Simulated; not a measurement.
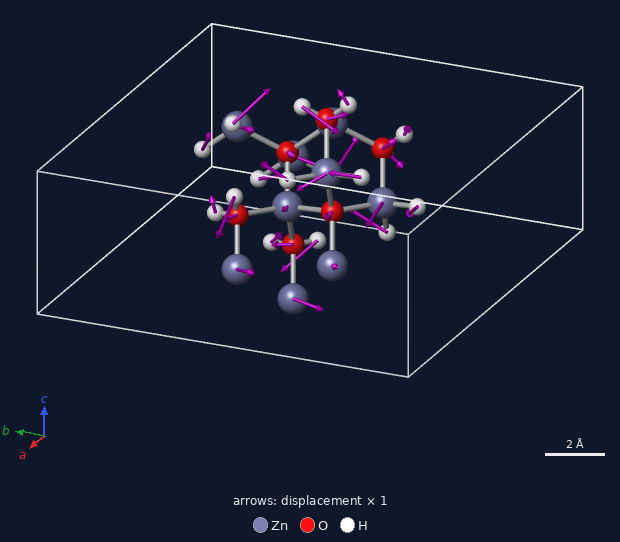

A relaxation of a wire of composition Zn3H8O3. The starting structure is drawn; purple arrows show the displacements (the part carried along by the change of the cell is left out), at their true length.

A ball-and-stick model of the cell of the calculation, with the vacuum cut short, seen from a free direction.

Case: wire along [0 0 1], 12 atoms a period, capped with H.

All numbers below come from DFT PBE, scalar-relativistic, plane waves, PAW. Set-up: plane-wave cutoff 420 eV; k-point mesh 1 × 1 × 6; occupations gaussian; smearing width 0.05 eV; no spin polarisation; cell relaxed at fixed a, b, alpha, beta, gamma; force threshold 0.02 eV/Å; at most 45 steps.

Question: Describe the change and its energy.

Answer: The largest moves relative to the centre of the atoms, 1.79 Å, are those of H atoms. Largest moves by element: H 1.79 Å, Zn 1.22 Å, O 0.82 Å. Along the periodic axis the drawn cell goes c 5.293 → 5.255 Å (−0.7 %). Some distances before and after: H–Zn 4.562 → 1.709 Å, O–Zn 2.007 → 3.243 Å, H–Zn 1.550 → 1.683 Å, O–Zn 1.999 → 2.093 Å. New near contacts form, among them: H–Zn (4.56 → 1.71 Å). Near contacts open, among them: O–Zn (2.01 → 3.24 Å). Among the angles between lasting bonds that change: Zn–O–Zn 110.3° → 155.9°, O–Zn–O 110.3° → 85.6°, Zn–O–Zn 108.7° → 129.7°. The energy falls by 5.645 eV per cell of the calculation in 34 accepted moves (40 points after the start). Largest force component: 2.1 eV/Å at the start, 0.0094 eV/Å at the end. The line search rejected the trial steps at points 16, 19, 25, 33, 37 of the run, counted from 0. At 1 point the geometry stayed and the basis and grid were re-selected for the new cell (energy shift of 5.6 meV per cell of the calculation at most each time).

Time and hardware: a run of the PBE cell relaxation behind this (28 atoms in its input) needed 18 min (wall time) on 4 threads of Arm Neoverse V1, with a peak memory of 2.2 GiB. The command was `dft run input.yaml --threads 4 --pin off --max-ram 12288MiB --backend cpu --events-out ev --progress --plain --runs-dir out`. The host was shared, and the program was a development build.
